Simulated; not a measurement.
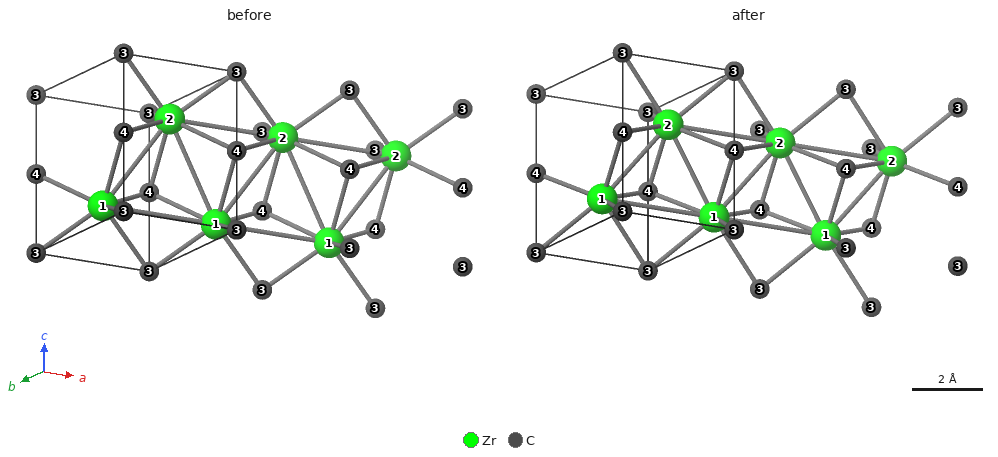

Left: a symmetric starting cell of ZrC. Right: the same structure after one change, at the same scale. A ball-and-stick model of the cell of the calculation, repeated 3 × 1 × 1 with one cell outlined, seen from a free direction.

All numbers below come from DFT PBE, scalar-relativistic, plane waves, PAW. (plane-wave cutoff 420 eV; k-point mesh 15 × 15 × 8; occupations gaussian; smearing width 0.1 eV; no spin polarisation)

Which change leads from the left to the right?

Answer. The cell is strained by +0.3 % along c and −1.2 % across it (volume −2.0 %) and the Zr atoms are displaced by 0.21 Å relative to the cell: Zr2 0.21 Å along −c. No relaxation follows. The starting cell wasn't computed here and needn't be at equilibrium, so the pressure needn't be due to the change alone.

What does the change do?

Answer. Near-neighbour distances before and after: Zr–Zr 3.291 → 2.951 to 3.637 Å, C–Zr 2.363 → 2.233 to 2.473 Å, Zr–Zr 3.391 → 3.352 Å. The space group (tolerance 0.01 Å) goes from P6_3/mmc (No. 194) to P-3m1 (No. 164). The pressure is 11.2 GPa (not all of it need come from the change, since the unchanged cell can be under pressure at this level too). The principal stresses (compression positive) are 6.2 GPa along c and 13.8 GPa across it. The largest forces, 6.6 eV/Å, act on Zr1 and Zr2; on Zr1 it points along −c. The forces point straight back along the displacements (cosine −1.00).

Run time: the PBE single point behind this (4 atoms in its input) took 15 s of wall time on one thread (processor not recorded). The program was a development build.
